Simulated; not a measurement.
Here is a crystal structure:

```
Zr O
1.0
     5.20545    0.00000    0.00000
     0.00000    5.27819    0.00000
    -0.88001    0.00000    5.20745
Zr O
4 8
Direct
  0.72452 0.95777 0.79071
  0.72452 0.54223 0.29071
  0.27548 0.45777 0.70929
  0.27548 0.04223 0.20929
  0.07050 0.16183 0.83941
  0.07050 0.33817 0.33941
  0.54828 0.25766 0.02100
  0.45172 0.75766 0.47900
  0.54828 0.24234 0.52100
  0.45172 0.74234 0.97900
  0.92950 0.66183 0.66059
  0.92950 0.83817 0.16059
```

Q: Before looking at a picture, describe the arrangement of atoms.

A: The material is ZrO2. The lattice is primitive monoclinic and the space group P2_1/c (No. 14). The cell has 12 atoms, namely 4 Zr, 8 O. Zr is coordinated by seven O at 2.07 to 2.28 Å. O takes two kinds of site: 4e with three Zr at 2.07 to 2.16 Å; 4e with four Zr in a distorted tetrahedral arrangement at 2.17 to 2.28 Å. Some metal-metal contacts may not be counted. The bonds build a three-dimensional framework.

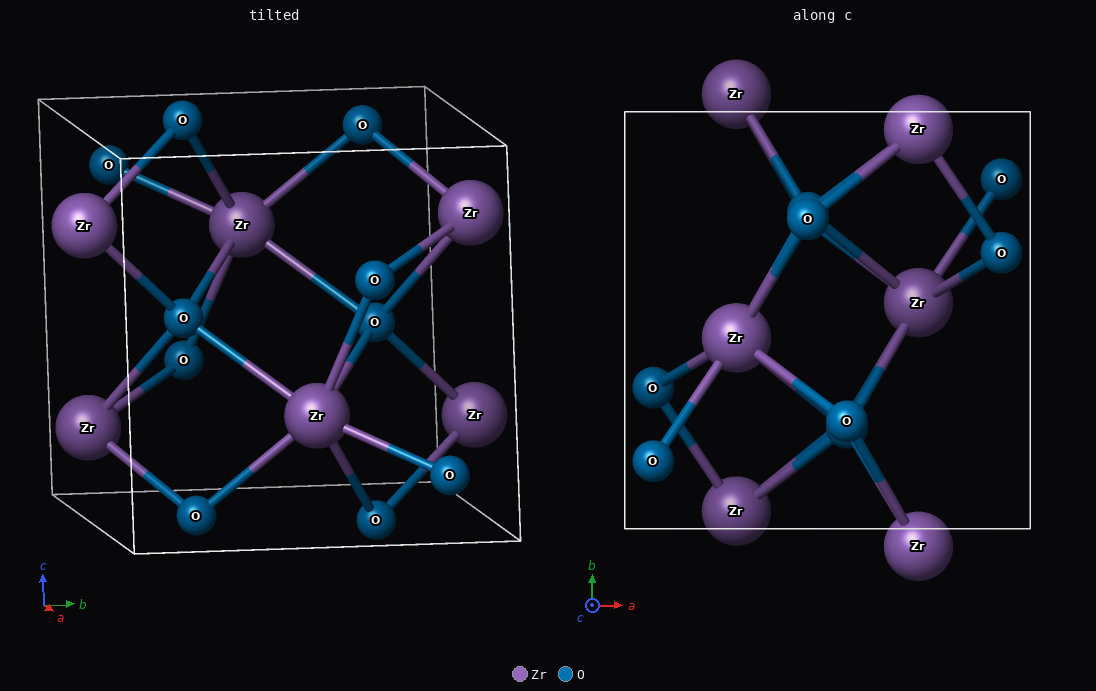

Ball-and-stick drawing of the structure, looking slightly off an axis and along the c axis. The conventional unit cell is drawn as a box.

Its origin is a structure listed in the Materials Project. The cell was then strained or its atoms displaced on purpose. It was run through an electronic-structure code as a DFT input.

The r2SCAN single point behind this (12 atoms in its input) took 6.3 s of wall time on one NVIDIA H100 GPU, with 2 threads of AMD EPYC 7R13 (Zen 3). The host was shared with other jobs. The program was a development build.
